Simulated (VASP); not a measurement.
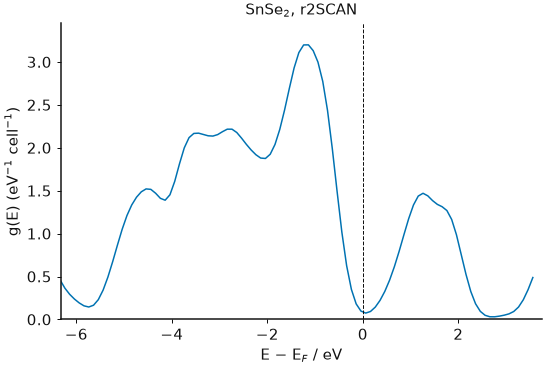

Density of states. Energies are counted from the Fermi level, put mid-gap where there is a gap. The DOS curve is built from the levels of the k mesh with Gaussians 0.55 eV wide, which also blur the band edges; ripples of that width can come from the mesh.

System: CdI2-type SnSe$_{2}$, space group P-3m1 (No. 164), 3 atoms in the cell; a = 3.841 Å, c = 6.007 Å (hexagonal axes).

Level of theory: r2SCAN, VASP PAW PBE potentials, release 64 (Sn_d, Se), no spin polarisation, no spin-orbit coupling, 9×9×5 k mesh, 520 eV cutoff; code VASP 6.6.1.

> Is there a gap at the Fermi level, and how wide?

There is a gap; over the k points computed it is 0.66 eV (indirect; the smallest direct gap on the k mesh is 1.21 eV).

> Where is the tallest peak of the filled states in the window?

Within the window shown, the tallest peak of the filled states lies 0.8 eV under the valence-band top, at about 3.2 states per eV and cell.

The PAW data sets were made with another functional. Spin-orbit coupling is left out, which matters for Sn and Se. LDA, GGA and most meta-GGA functionals understate gaps. The cell was derived from a database entry in an earlier step, so it needn't be the measured one.

Run time: the r2SCAN band structure behind this (3 atoms in its input) took 3.7 min of wall time on 2 MPI ranks of Intel Xeon 6975P-C (Granite Rapids). The command was `mpirun -np 2 vasp_std > vasp.out`. The host was shared with other jobs.
